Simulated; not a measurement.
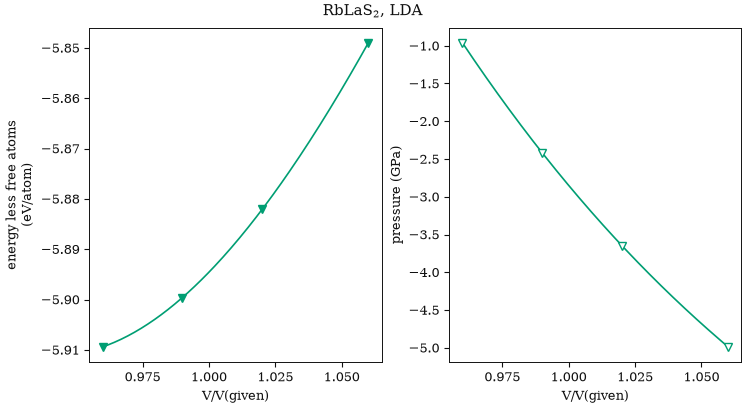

The plot gives the computed energy less free atoms and pressure against V/V(given) for RbLaS₂, space group R-3m (No. 166).

Starting cell:
```
Rb La S
1.0
     2.14800    1.24010    7.64330
    -2.14800    1.24010    7.64330
     0.00000   -2.48030    7.64330
Rb La S
1 1 2
Direct
  0.00000 0.00000 0.00000
  0.50000 0.50000 0.50000
  0.23370 0.23370 0.23370
  0.76630 0.76630 0.76630
```

Computed with an electronic-structure code: periodic Kohn-Sham DFT of a crystal at fixed atoms, scaled to the stated factor times the given cell; pressure positive in compression, energy less spherical unpolarised free atoms. Level: LDA.

```csv
setting,value
method,all-electron LAPW
relativity,scalar
k mesh,7×7×7
occupations,Fermi–Dirac
smearing width,0.01 eV
basis error target,0.5 (meV/atom)
nucleus,Gaussian
```

V(given) is 30.54 Å³/atom.

### What does the energy less free atoms do across the range?

It rises from −5.9094 eV/atom at V/V(given) 0.96 to −5.8490 eV/atom at 1.06.

### Read off the course of the pressure.

It falls from −0.962 GPa at V/V(given) 0.96 to −4.988 GPa at 1.06.

Keep in mind: no spin-orbit coupling on heavy atoms; the volumes run don't bracket the minimum of the energy, so any equilibrium value is extrapolated; shape and atomic fractions are frozen while scaling, which makes layered, chain and framework solids too stiff.

Cost: 4 timed runs behind this (inputs of 4 atoms) took 67 to 69 s of wall time each, on one thread of Arm Neoverse V1. Launch command: `dft run input.yaml --threads 1 --pin off --max-ram 4096MiB --backend cpu --events-out ev --progress --plain --runs-dir out`. The hosts were shared, so the times are rough. The program was a development build.
